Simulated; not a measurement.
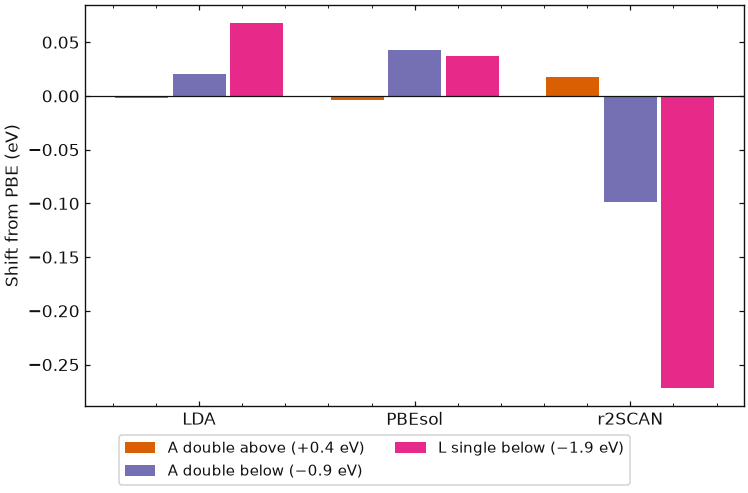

Levels near the Fermi level of AlB2-type ZrB2, space group P6/mmm (No. 191), 3 atoms in the cell (a = 3.170 Å, c = 3.533 Å (hexagonal axes)), a metal, by four methods on one cell, as shifts from PBE. Each level is counted from the Fermi level of its run and named by k point, degeneracy (spin aside) and side; the legend gives its PBE energy.

> Which method departs most from PBE, and how?

r2SCAN: it moves A double above by +0.02 eV, A double below by −0.10 eV and L single below by −0.27 eV. At these levels the other methods stay within 0.07 eV of PBE.

| method | A double above (eV) | A double below (eV) | L single below (eV) |
| --- | --- | --- | --- |
| LDA | 0.41 | −0.86 | −1.85 |
| PBE | 0.42 | −0.88 | −1.92 |
| PBEsol | 0.41 | −0.83 | −1.88 |
| r2SCAN | 0.43 | −0.98 | −2.19 |

Settings. LDA: all-electron LAPW, 10×10×8 k mesh, Fermi-Dirac smearing of 0.05 eV. PBE: all-electron LAPW, 10×10×8 k mesh, Fermi-Dirac smearing of 0.05 eV. PBEsol: all-electron LAPW, 10×10×8 k mesh in the self-consistent step, Fermi-Dirac smearing of 0.05 eV. r2SCAN: all-electron LAPW, 10×10×8 k mesh, Fermi-Dirac smearing of 0.05 eV. No run carries moments or holds spin-orbit coupling.

The Fermi levels are those of this mesh and smearing.

Time and hardware: 4 timed runs behind this (inputs of 3 atoms) needed 2.6 to 13 s of wall time each, on 2 threads of various AMD EPYC, Arm Neoverse and Intel Xeon processors. Among them: PBE band structure, 2.6 s; LDA single point, 4.9 s; r2SCAN single point, 5.6 s. This isn't a like-for-like benchmark. The hosts were shared, and the program was a development build.
